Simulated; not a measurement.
# HfTe2: relaxation and set-up runs, part 3 of 4

Aim: relax HfTe2, then run the references that a scan would need.

DFT PBE+D3(BJ), scalar-relativistic, plane waves, PAW. Earlier steps stand in the parts before.

## 6. One layer taken out of the bulk

Contents of input.yaml:

```yaml
crystal:
  lattice:
    - [3.88890768, 0.0, 0.0]
    - [-1.94445384, 3.3678928438, 0.0]
    - [0.0, 0.0, 33.1672841902]
  atoms:
    - { symbol: Te, position: [0.6666666667, 0.3333333333, 0.4459762507] }
    - { symbol: Hf, position: [0.0, 0.0, 0.5] }
    - { symbol: Te, position: [0.3333333333, 0.6666666667, 0.5540237493] }
  periodic: [true, true, false]
basis:
  ecutwfc: 420
kpoints:
  mp_grid: { grid: [12, 12, 1] }
hamiltonian:
  xc: pbe
  pseudopotentials: { kind: paw, paw: { folder: soft_1 } }
  dispersion: d3bj
scf:
  occupations: { method: gaussian, width: 0.1 }
output:
  forces: true
  stress: true
  eigenvalues: true
relax:
  adjacent_minimum: "off"
  f_tol: 0.005
  max_steps: 80
  cell: { stress_2d_tol: 0.02 }
```

Launch:

```bash
$ dft run input.yaml --threads 1 --pin off --max-ram 3072MiB --backend cpu --events-out ev --progress --plain --runs-dir out
```

The program printed:

```text
Warning: RAYON_NUM_THREADS=1 ignored (pool sized by the plan → 1); use --threads N
[... 9 set-up lines as earlier in the session ...]
Crystal: 3 atoms, lattice volume = 434.406 Å³
Basis set: ecut = 420 eV, 8583 PW (Γ), exchange–correlation on 54×54×450 points (8 copies of the dense FFT grid, shifted against one another)
Bands: 35, of which v1, the nominal top of the filled ones, is band 29 counted from 1 (28 counted from 0)
[... 2 set-up lines as earlier in the session ...]
k-points: 19 of 144
[... 8 set-up lines as earlier in the session ...]
iter 1 solved again at ethr=1.79e-3 eV; its pass at ethr=3.10e-3 eV (dr2=1.04e0 eV) is discarded
SCF iter   1: F=—  HF=-29685.906234 eV  |F-HF|=—  |Δ(HF+E_count)|=         —  Δρ=1.30e-2  dr2=1.05e0  ethr=1.79e-3  ⟨swp⟩=1.5  Hψ=5042  notcnv=0
preconditioner: auto → LDOS  [metal: Δε(μ)=0.042 eV  Ē_g=11.168 eV  σ=0.100 eV  W_gap=0.23  n_scr=62 (ndim 8)  ℏωp=9.8 eV  f_vac=0.767  D(μ)=1.04/eV (n_scr^D=6)  β→1.0]
SCF iter   2: F=—  HF=-29685.838018 eV  |F-HF|=—  |Δ(HF+E_count)|=   6.82e-2  Δρ=7.64e-3  dr2=6.08e-1  ethr=1.79e-3  ⟨swp⟩=4.2  Hψ=1906  notcnv=0  defer=11
SCF iter   3: F=—  HF=-29685.699551 eV  |F-HF|=—  |Δ(HF+E_count)|=   1.38e-1  Δρ=2.97e-3  dr2=1.42e-1  ethr=1.05e-3  ⟨swp⟩=4.5  Hψ=1646  notcnv=0  defer=16
SCF iter   4: F=—  HF=-29685.665843 eV  |F-HF|=—  |Δ(HF+E_count)|=   3.37e-2  Δρ=1.21e-3  dr2=8.52e-3  ethr=2.44e-4  ⟨swp⟩=2.9  Hψ=1228  notcnv=0  defer=27
SCF iter   5: F=—  HF=-29685.665372 eV  |F-HF|=—  |Δ(HF+E_count)|=   4.72e-4  Δρ=3.08e-4  dr2=2.54e-4  ethr=1.47e-5  ⟨swp⟩=2.9  Hψ=1323  notcnv=0  defer=27
SCF iter   6: F=—  HF=-29685.665404 eV  |F-HF|=—  |Δ(HF+E_count)|=   3.30e-5  Δρ=8.24e-5  dr2=1.84e-5  ethr=4.38e-7  ⟨swp⟩=3.5  Hψ=1500  notcnv=0  defer=27
SCF iter   7: F=—  HF=-29685.665402 eV  |F-HF|=—  |Δ(HF+E_count)|=   2.73e-6  Δρ=4.70e-5  dr2=1.29e-5  ethr=3.17e-8  ⟨swp⟩=3.2  Hψ=1486  notcnv=0  defer=27
SCF iter   8: F=—  HF=-29685.665397 eV  |F-HF|=—  |Δ(HF+E_count)|=   4.78e-6  Δρ=1.11e-5  dr2=3.69e-7  ethr=2.23e-8  ⟨swp⟩=2.8  Hψ=1314  notcnv=0  defer=27
iter 9 did not close the SCF: its close was put off until two iterations running show no level that it waits for move by more than its bar (scf_convergence_deferred on its scf_iter line)
SCF iter   9: F=-29685.665397 eV  HF=-29685.665397 eV  |F-HF|=3.40e-8  |Δ(HF+E_count)|=   2.98e-7  Δρ=1.58e-6  dr2=2.10e-8  ethr=1.72e-10  ⟨swp⟩=20.4  Hψ=4664  notcnv=0
iter 10 did not close the SCF: its close was put off until two iterations running show no level that it waits for move by more than its bar (scf_convergence_deferred on its scf_iter line)
SCF iter  10: F=-29685.665397 eV  HF=-29685.665397 eV  |F-HF|=3.22e-9  |Δ(HF+E_count)|=   4.28e-8  Δρ=2.68e-7  dr2=4.55e-10  ethr=3.62e-11  ⟨swp⟩=4.5  Hψ=2563  notcnv=0
SCF iter  11: F=-29685.665397 eV  HF=-29685.665397 eV  |F-HF|=5.86e-10  |Δ(HF+E_count)|=   3.11e-9  Δρ=5.36e-8  dr2=1.08e-11  ethr=1.00e-12  ⟨swp⟩=3.4  Hψ=2119  notcnv=0
SCF 1 converged in 11 iterations: F = -29685.665397 eV  dr2 = 1.08e-11
relax step   1: F+E_penalty+E_count = -29685.66539730 eV  Δ(F+E_penalty+E_count) = +0.000e0 eV  max|allowed force component| = 9.975e-2 eV/Å  Δτ_max = 0.0000 Å  P = +0.432 N/m  Ω = 434.406 Å³  fix = [c, alpha, beta]  reactions: c +0.000 N/m  (11 SCF iters, dr2 threshold 1.00e-7 eV, accepted)
Crystal: 3 atoms, lattice volume = 436.256 Å³
Basis set: ecut = 420 eV, 8619 PW (Γ), exchange–correlation on 54×54×450 points (8 copies of the dense FFT grid, shifted against one another)
[... 2 set-up lines as earlier in the session ...]
iter 1 solved again at ethr=1.40e-5 eV; its pass at ethr=3.10e-3 eV (dr2=8.15e-3 eV) is discarded
SCF iter   1: F=—  HF=-29685.664920 eV  |F-HF|=—  |Δ(HF+E_count)|=         —  Δρ=7.18e-4  dr2=7.97e-3  ethr=1.40e-5  ⟨swp⟩=3.7  Hψ=3932  notcnv=0
preconditioner: auto → LDOS  [insulator: Δε(μ)=0.137 eV  Ē_g=11.361 eV  σ=0.100 eV  W_gap=0.63  n_scr=62 (ndim 8)  ℏωp=9.7 eV  f_vac=0.772  D(μ)=0.87/eV (n_scr^D=6)  ε∞_Penn≈1.7  β→1.0]
SCF iter   2: F=—  HF=-29685.665806 eV  |F-HF|=—  |Δ(HF+E_count)|=   8.86e-4  Δρ=7.20e-4  dr2=1.42e-2  ethr=1.37e-5  ⟨swp⟩=3.4  Hψ=1405  notcnv=0
SCF iter   3: F=—  HF=-29685.663772 eV  |F-HF|=—  |Δ(HF+E_count)|=   2.03e-3  Δρ=1.28e-4  dr2=2.84e-4  ethr=1.37e-5  ⟨swp⟩=2.7  Hψ=840  notcnv=0
SCF iter   4: F=—  HF=-29685.663713 eV  |F-HF|=—  |Δ(HF+E_count)|=   5.95e-5  Δρ=2.52e-5  dr2=6.87e-6  ethr=4.89e-7  ⟨swp⟩=3.5  Hψ=1342  notcnv=0
SCF iter   5: F=—  HF=-29685.663713 eV  |F-HF|=—  |Δ(HF+E_count)|=   6.75e-7  Δρ=1.24e-5  dr2=5.82e-7  ethr=1.18e-8  ⟨swp⟩=3.2  Hψ=1546  notcnv=0
SCF iter   6: F=-29685.663714 eV  HF=-29685.663714 eV  |F-HF|=1.15e-7  |Δ(HF+E_count)|=   1.35e-7  Δρ=4.29e-6  dr2=4.74e-8  ethr=5.17e-10  ⟨swp⟩=13.3  Hψ=4117  notcnv=0
SCF 2 converged in 6 iterations: F = -29685.663714 eV  dr2 = 4.74e-8
relax step   2: F+E_penalty+E_count = -29685.66371364 eV  Δ(F+E_penalty+E_count) = +1.684e-3 eV  max|allowed force component| = 1.727e-1 eV/Å  Δτ_max = 0.0251 Å  P = -0.264 N/m  Ω = 436.256 Å³  energy of the carried Pulay correction = -7.676e-5 eV  fix = [c, alpha, beta]  (6 SCF iters, dr2 threshold 3.00e-7 eV, rejected (line search))
Crystal: 3 atoms, lattice volume = 436.816 Å³
Basis set: ecut = 420 eV, 8643 PW (Γ), exchange–correlation on 54×54×450 points (8 copies of the dense FFT grid, shifted against one another)
iter 1 solved again at ethr=2.99e-6 eV; its pass at ethr=3.10e-3 eV (dr2=1.74e-3 eV) is discarded
SCF iter   1: F=—  HF=-29685.667244 eV  |F-HF|=—  |Δ(HF+E_count)|=         —  Δρ=4.26e-4  dr2=1.76e-3  ethr=2.99e-6  ⟨swp⟩=3.1  Hψ=3513  notcnv=0
preconditioner: auto → LDOS  [insulator: Δε(μ)=0.127 eV  Ē_g=11.389 eV  σ=0.100 eV  W_gap=0.60  n_scr=62 (ndim 8)  ℏωp=9.7 eV  f_vac=0.773  D(μ)=0.93/eV (n_scr^D=6)  ε∞_Penn≈1.7  β→1.0]
SCF iter   2: F=—  HF=-29685.667299 eV  |F-HF|=—  |Δ(HF+E_count)|=   5.51e-5  Δρ=2.96e-4  dr2=2.25e-3  ethr=2.99e-6  ⟨swp⟩=3.5  Hψ=1296  notcnv=0
SCF iter   3: F=—  HF=-29685.666999 eV  |F-HF|=—  |Δ(HF+E_count)|=   3.01e-4  Δρ=6.78e-5  dr2=7.12e-5  ethr=2.99e-6  ⟨swp⟩=2.6  Hψ=808  notcnv=0
SCF iter   4: F=—  HF=-29685.666984 eV  |F-HF|=—  |Δ(HF+E_count)|=   1.46e-5  Δρ=1.26e-5  dr2=7.93e-7  ethr=1.23e-7  ⟨swp⟩=3.2  Hψ=1115  notcnv=0
SCF iter   5: F=—  HF=-29685.666965 eV  |F-HF|=—  |Δ(HF+E_count)|=   1.88e-5  Δρ=5.61e-6  dr2=1.29e-7  ethr=1.37e-9  ⟨swp⟩=3.3  Hψ=1531  notcnv=0
SCF iter   6: F=—  HF=-29685.666965 eV  |F-HF|=—  |Δ(HF+E_count)|=   1.04e-7  Δρ=2.62e-6  dr2=1.64e-8  ethr=2.23e-10  ⟨swp⟩=2.9  Hψ=1427  notcnv=0
SCF iter   7: F=—  HF=-29685.666965 eV  |F-HF|=—  |Δ(HF+E_count)|=   8.64e-8  Δρ=7.63e-7  dr2=1.83e-9  ethr=2.83e-11  ⟨swp⟩=2.9  Hψ=1521  notcnv=0
SCF iter   8: F=—  HF=-29685.666965 eV  |F-HF|=—  |Δ(HF+E_count)|=   1.99e-8  Δρ=1.98e-7  dr2=1.47e-10  ethr=3.16e-12  ⟨swp⟩=3.7  Hψ=1461  notcnv=0
SCF iter   9: F=—  HF=-29685.666965 eV  |F-HF|=—  |Δ(HF+E_count)|=   3.65e-9  Δρ=3.67e-8  dr2=4.44e-12  ethr=1.00e-12  ⟨swp⟩=2.2  Hψ=999  notcnv=0
SCF iter  10: F=-29685.666965 eV  HF=-29685.666965 eV  |F-HF|=8.73e-11  |Δ(HF+E_count)|=  4.00e-10  Δρ=1.11e-8  dr2=3.53e-13  ethr=1.00e-12  ⟨swp⟩=12.9  Hψ=4660  notcnv=0
SCF 3 converged in 10 iterations: F = -29685.666965 eV  dr2 = 3.53e-13
relax step   3: F+E_penalty+E_count = -29685.66696536 eV  Δ(F+E_penalty+E_count) = -1.568e-3 eV  max|allowed force component| = 5.836e-3 eV/Å  Δτ_max = 0.0062 Å  P = +0.052 N/m  Ω = 436.816 Å³  energy of the carried Pulay correction = -9.990e-5 eV  fix = [c, alpha, beta]  reactions: c +0.000 N/m  (10 SCF iters, accepted)
Crystal: 3 atoms, lattice volume = 437.556 Å³
iter 1 solved again at ethr=5.97e-8 eV; its pass at ethr=3.10e-3 eV (dr2=3.46e-5 eV) is discarded
SCF iter   1: F=—  HF=-29685.667034 eV  |F-HF|=—  |Δ(HF+E_count)|=         —  Δρ=5.22e-5  dr2=4.18e-5  ethr=5.97e-8  ⟨swp⟩=4.0  Hψ=4010  notcnv=0
preconditioner: auto → LDOS  [insulator: Δε(μ)=0.107 eV  Ē_g=11.386 eV  σ=0.100 eV  W_gap=0.53  n_scr=62 (ndim 8)  ℏωp=9.7 eV  f_vac=0.773  D(μ)=0.99/eV (n_scr^D=6)  ε∞_Penn≈1.7  β→1.0]
SCF iter   2: F=—  HF=-29685.667029 eV  |F-HF|=—  |Δ(HF+E_count)|=   4.62e-6  Δρ=4.27e-5  dr2=5.38e-5  ethr=5.97e-8  ⟨swp⟩=3.5  Hψ=1212  notcnv=0
SCF iter   3: F=—  HF=-29685.667021 eV  |F-HF|=—  |Δ(HF+E_count)|=   8.07e-6  Δρ=9.15e-6  dr2=1.78e-6  ethr=5.97e-8  ⟨swp⟩=2.6  Hψ=887  notcnv=0
SCF iter   4: F=—  HF=-29685.666996 eV  |F-HF|=—  |Δ(HF+E_count)|=   2.51e-5  Δρ=1.65e-6  dr2=1.92e-8  ethr=3.07e-9  ⟨swp⟩=3.1  Hψ=1067  notcnv=0
SCF iter   5: F=-29685.666996 eV  HF=-29685.666996 eV  |F-HF|=4.58e-9  |Δ(HF+E_count)|=   1.64e-8  Δρ=5.04e-7  dr2=9.51e-10  ethr=6.27e-12  ⟨swp⟩=12.8  Hψ=4363  notcnv=0
SCF 4 converged in 5 iterations: F = -29685.666996 eV  dr2 = 9.51e-10
relax step   4: F+E_penalty+E_count = -29685.66699595 eV  Δ(F+E_penalty+E_count) = -3.059e-5 eV  max|allowed force component| = 3.946e-3 eV/Å  Δτ_max = 0.0017 Å  P = +0.012 N/m  Ω = 437.556 Å³  energy of the carried Pulay correction = -1.304e-4 eV  fix = [c, alpha, beta]  reactions: c +0.000 N/m  (5 SCF iters, dr2 threshold 3.64e-9 eV, accepted)
[... 1 set-up line as earlier in the session ...]
iter 1 solved again at ethr=3.56e-7 eV; its pass at ethr=3.10e-3 eV (dr2=2.07e-4 eV) is discarded
SCF iter   1: F=—  HF=-29685.666184 eV  |F-HF|=—  |Δ(HF+E_count)|=         —  Δρ=4.05e-5  dr2=1.85e-7  ethr=3.56e-7  ⟨swp⟩=6.6  Hψ=6483  notcnv=0
eigensolver tolerance schedule: the retry pair's looser diagonalisation over-reported the residual by 1114.44 of it (diagonalisation noise at 0.15 of the residual, at the tolerance the schedule requests for it); recorded, not acted on — ethr = c·dr2/N_el stays at c = 1.0e-1
preconditioner: auto → LDOS  [insulator: Δε(μ)=0.108 eV  Ē_g=11.385 eV  σ=0.100 eV  W_gap=0.54  n_scr=62 (ndim 8)  ℏωp=9.7 eV  f_vac=0.773  D(μ)=0.99/eV (n_scr^D=6)  ε∞_Penn≈1.7  β→1.0]
SCF iter   2: F=—  HF=-29685.667125 eV  |F-HF|=—  |Δ(HF+E_count)|=   9.42e-4  Δρ=3.77e-6  dr2=6.88e-8  ethr=3.19e-10  ⟨swp⟩=5.0  Hψ=2282  notcnv=0
SCF iter   3: F=—  HF=-29685.667109 eV  |F-HF|=—  |Δ(HF+E_count)|=   1.62e-5  Δρ=2.67e-6  dr2=1.37e-8  ethr=1.19e-10  ⟨swp⟩=3.0  Hψ=1391  notcnv=0
SCF iter   4: F=—  HF=-29685.667123 eV  |F-HF|=—  |Δ(HF+E_count)|=   1.38e-5  Δρ=7.83e-7  dr2=3.51e-9  ethr=2.35e-11  ⟨swp⟩=3.4  Hψ=1555  notcnv=0
SCF iter   5: F=—  HF=-29685.667125 eV  |F-HF|=—  |Δ(HF+E_count)|=   2.03e-6  Δρ=1.85e-7  dr2=1.52e-10  ethr=6.06e-12  ⟨swp⟩=3.1  Hψ=1185  notcnv=0
SCF iter   6: F=—  HF=-29685.667125 eV  |F-HF|=—  |Δ(HF+E_count)|=   3.03e-7  Δρ=4.12e-8  dr2=1.22e-11  ethr=1.00e-12  ⟨swp⟩=2.7  Hψ=1241  notcnv=0
SCF iter   7: F=-29685.667125 eV  HF=-29685.667125 eV  |F-HF|=4.55e-10  |Δ(HF+E_count)|=   2.75e-8  Δρ=1.20e-8  dr2=7.87e-13  ethr=1.00e-12  ⟨swp⟩=15.2  Hψ=4774  notcnv=0
SCF 5 converged in 7 iterations: F = -29685.667125 eV  dr2 = 7.87e-13
relax step   5: F+E_penalty+E_count = -29685.66712523 eV  Δ(F+E_penalty+E_count) = -1.293e-4 eV  max|allowed force component| = 4.013e-3 eV/Å  Δτ_max = 0.0000 Å  P = +0.012 N/m  Ω = 437.556 Å³  fix = [c, alpha, beta]  reactions: c +0.000 N/m  stress off target by 1.18e-2 N/m on what of the cell is left free  SCF on the basis re-selected at this cell (its energy is not comparable with the rows above)  (7 SCF iters)
basis re-selected at this cell: Δ(F+E_penalty+E_count) = -1.293e-4 eV, ΔP = -0.000 N/m vs the last step (what re-selecting the basis moved, of the pressure what is left beyond the Pulay correction that the steps carried, after the strain that the cell walked since its last selection, with what the two solves' SCF thresholds leave and, on support functions, any second-order correction that the steps lacked; it is no measure of the basis error at this ecutwfc). This SCF's stress stands 1.18e-2 N/m from its target on what of the cell is left free (relax.cell.stress_2d_tol is 2.00e-2 N/m) and its largest allowed force component is 4.01e-3 eV/Å (relax.f_tol is 5.00e-3 eV/Å): within both
SCF converged after 7 iterations
Free energy (F): -29685.667125 eV
Harris-Foulkes:  -29685.667125 eV  (|F-HF|=4.55e-10)
Internal energy: -29685.662167 eV  (E = F + TS)
E sigma→0 (E₀):  -29685.664646 eV
Entropy (-TS):   -0.004958 eV (-1.653 meV/atom)
Fermi energy:    -4.681321 eV
--- Per-component energies (eV) ---
  E_band       = -1567.407780
  E_kinetic    = 750.000216
  E_local      = -164062.961291  (includes V_loc(G=0)·N_el)
  E_nonlocal   = 193.098285
  E_hartree    = 81431.729028
  E_xc         = -509.811037
  E_vxc        = -456.575729  (∫ρ·V_xc dr)
  E_paw        = -17041.964648  (= ΣΔE_a)
  E_vpaw       = -854.427731  (= ΣTr[D̂ρ^β])
  E_aug_tail   = 0.000262  (compensation charges beyond the density's cutoff)
  E_ewald      = 69555.159706
  E_disp       = -0.912688  (pairwise vdW)
  E_smearing   = -0.004958  (= −TS)
  E_closure    = 0.000000  (closes the sum)
  Σ components = -29685.667125   (vs F -29685.667125, Δ=0.00e0)
--- Forces (eV/Å), atoms counted from 1 ---
  atom   1  Te    -0.00000000     0.00000000     0.00401317
  atom   2  Hf     0.00000000     0.00000000     0.00000000
  atom   3  Te    -0.00000000    -0.00000000    -0.00401317
  max |Σ_I F_I| component: 9.25e-18 eV/Å
--- 2D stress c σ (N/m, compression-positive) ---
        0.011809      -0.000000      -0.000000
       -0.000000       0.011809      -0.000000
       -0.000000      -0.000000       0.000000
  P = ½ c Tr σ = 0.0118 N/m
--- Band table (eV; the first three rows and the last of 19) ---
  k-point 0: bands = ["-67.5427", "-41.0743", "-41.0743", "-41.0712", "-41.0712", "-41.0496", "-41.0496", "-41.0493", "-41.0493", "-41.0374", "-41.0367", "-36.1261", "-36.1237", "-36.1237", "-17.5116", "-17.4864", "-17.4854", "-17.4705", "-17.4705", "-17.4657", "-17.4657", "-16.7408", "-15.7466", "-9.3024", "-6.6158", "-6.6158", "-6.2464", "-4.2009", "-4.2009", "-3.7574", "-3.6906", "-3.6906", "-0.8714", "-0.4928", "-0.4928"]
  k-point 1: bands = ["-67.5426", "-41.0741", "-41.0739", "-41.0714", "-41.0708", "-41.0500", "-41.0498", "-41.0492", "-41.0491", "-41.0372", "-41.0365", "-36.1294", "-36.1249", "-36.1245", "-17.5105", "-17.4871", "-17.4844", "-17.4713", "-17.4703", "-17.4673", "-17.4657", "-16.6640", "-15.7182", "-9.2129", "-7.0059", "-6.5948", "-5.9681", "-5.0384", "-4.6069", "-3.7900", "-3.2895", "-3.2889", "-0.9980 (-0.9980°)", "-0.6262", "-0.5714"]
  k-point 2: bands = ["-67.5422", "-41.0735", "-41.0729", "-41.0721", "-41.0699", "-41.0507", "-41.0502", "-41.0492", "-41.0488", "-41.0366", "-41.0359", "-36.1449", "-36.1282", "-36.1199", "-17.5079", "-17.4891", "-17.4819", "-17.4737", "-17.4699", "-17.4697", "-17.4654", "-16.4448", "-15.6378", "-8.9617", "-7.5320", "-6.5569", "-6.2650", "-5.7725", "-5.1035", "-3.9938", "-2.9376", "-2.8203", "-1.4424 (-1.4424°)", "-0.6676", "-0.1791"]
  k-point 18: bands = ["-67.5405", "-41.0732", "-41.0691", "-41.0691", "-41.0682", "-41.0513", "-41.0513", "-41.0498", "-41.0498", "-41.0336", "-41.0336", "-36.1812", "-36.1812", "-36.0983", "-17.4984", "-17.4978", "-17.4741", "-17.4741", "-17.4721", "-17.4721", "-17.4659", "-15.1230", "-15.1230", "-8.9395", "-8.3836", "-8.3836", "-7.2863", "-6.9301", "-6.9301", "-2.9918", "-2.6052", "-2.6052", "-0.7794", "-0.7794", "0.0314"]
  ° read free of the cell's end (the report's vacuum.weakly_bound_levels)
--- Relaxed structure (4 steps of the walk, 3 accepted, 1 SCFs on fresh bases) ---
  F+E_penalty+E_count = -29685.66712523 eV   max|allowed force component| = 4.013e-3 eV/Å   (the final SCF, on the basis selected at the relaxed cell)
  cell:  # Å, volume = 437.5558 Å³
    - [3.902980938838896, 1.05486829432591e-33, 5.683918518607666e-129]
    - [-1.951490469419448, 3.380080643520922, -1.3881538379731523e-129]
    - [4.8476373402124e-128, 1.431719469784189e-128, 33.1672841902]
  atoms:
    - { symbol: Te, position: [0.6666666666666667, 0.33333333333333337, 0.4458418942704771] }
    - { symbol: Hf, position: [6.764472925650356e-35, -1.5884725699876583e-36, 0.5] }
    - { symbol: Te, position: [0.33333333333333337, 0.6666666666666667, 0.554158105729523] }
```

It took 99 s on 1 thread of Arm Neoverse V2, shared host; peak memory 0.69 GiB.

The steps of the relaxation:

```csv
step,energy from step 1 (eV/cell),largest force component (eV/Å)
1,0.0000,0.0997
2,0.0017,0.1727
3,-0.0016,0.0058
4,-0.0016,0.0039
5,-0.0017,0.0040
```

Step 1 is the start. Step 5 repeats the geometry before it on a plane-wave basis chosen anew for that cell, so its energy need not be comparable with the rows above. Step 2 was tried and not accepted.

|  | before | after | change |
| --- | --- | --- | --- |
| a (Å) | 3.889 | 3.903 | +0.4 % |
| b (Å) | 3.889 | 3.903 | +0.4 % |
| γ (°) | 120.00 | 120.00 | +0.0 % |
| thickness between outer atoms (Å) | 3.584 | 3.593 | +0.2 % |

This gives work function 4.68 eV.

## 7. The clean substrate in the cell of the map

The cell repeats along c, and a dipole correction in the vacuum removes the field between the copies.

Contents of input.yaml:

```yaml
crystal:
  lattice:
    - [3.9029809388, 0.0, 0.0]
    - [-1.9514904694, 3.3800806435, 0.0]
    - [0.0, 0.0, 19.0925545679]
  atoms:
    - { symbol: Te, position: [0.6666666667, 0.3333333333, 0.2095057519] }
    - { symbol: Hf, position: [0.0, 0.0, 0.3035883576] }
    - { symbol: Te, position: [0.3333333333, 0.6666666667, 0.3976709634] }
basis:
  ecutwfc: 420
kpoints:
  mp_grid: { grid: [9, 9, 1] }
hamiltonian:
  xc: pbe
  pseudopotentials: { kind: paw, paw: { folder: soft_1 } }
  dispersion: d3bj
scf:
  occupations: { method: gaussian, width: 0.1 }
output:
  forces: true
  eigenvalues: true
  write_density: true
  write_potential: true
  elf: true
  volumetric_format: npy
efield:
  axis: 3
  dipole_correction: true
  ramp_width: 0.04
```

Launch:

```bash
$ dft run input.yaml --threads 1 --pin off --max-ram 3072MiB --backend cpu --events-out ev --progress --plain --runs-dir out
```

The program printed, shortened:

```text
[...]
WARN: The input density's exchange-correlation potential varies sharply where the density is thin. Do not read a vacuum level from v_tot or v_xc, or from such a field of the output density. On a cell that repeats whose density bears no net charge and no dipole along the vacuum's axis use [...]
SCF converged after 8 iterations
Free energy (F): -29685.666144 eV
[...]
E sigma→0 (E₀):  -29685.662208 eV
Entropy (-TS):   -0.007873 eV (-2.624 meV/atom)
Fermi energy:    0.842375 eV
Dipole field:    D = -0.000008 V/Å  (p = -0.000011 e·Å, saw-weighted, corrected)
Work function:   Φ+ = 4.7298 eV   Φ− = 4.7297 eV
Levels:          The Fermi level and band energies are counted from a zero that moves with the ramp; work functions are not
[...]
--- Forces (eV/Å), atoms counted from 1 ---
  atom   1  Te     0.00000000     0.00000000     0.02386998
  atom   2  Hf    -0.00000000     0.00000000    -0.00000233
  atom   3  Te     0.00000000    -0.00000000    -0.02386436
[...]
--- Band table (eV; the first three rows and the last of 12) ---
[...]
```

Run time: 13 s. Hardware: 1 thread of Arm Neoverse V2, shared host; peak memory 0.44 GiB.

This gives work function 4.73 eV.

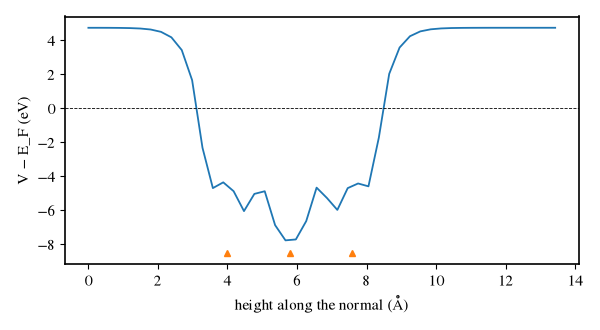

Plane-averaged electrostatic potential energy of an electron across the slab, counted from the Fermi level; triangles mark the atomic planes. The flat parts are the vacuum levels.

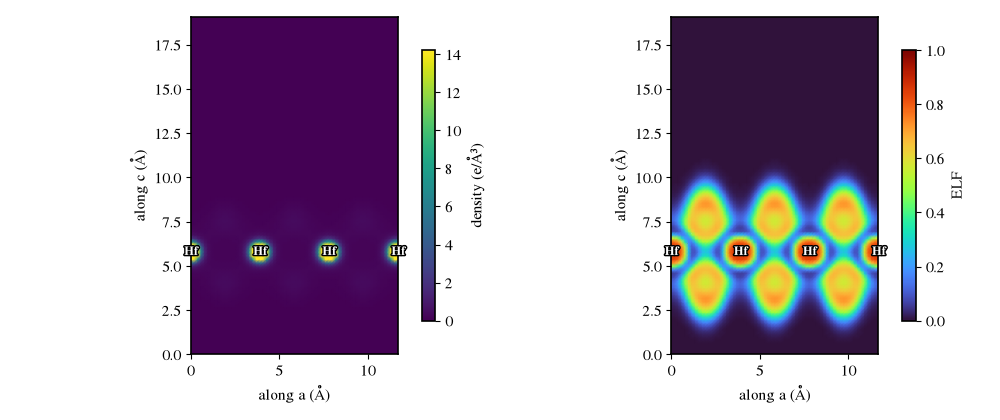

Density (left) and ELF (right) in a lattice plane of the grid's cell (edges 3.90 and 19.09 Å, at 0.000 of the third edge), which holds Hf. Only atoms in the plane are labelled; the density scale stops at 14.21 e/Å³. Both are smooth fields of the valence electrons: close to the nuclei they are not physical.

Outside the cores ELF peaks at 0.83 beside Te, off the lines to its neighbours, 1.4 Å from Te; 0.71 on the Te–Hf line, 1.3 Å from Te.

(Continued in part 4 of 4.)
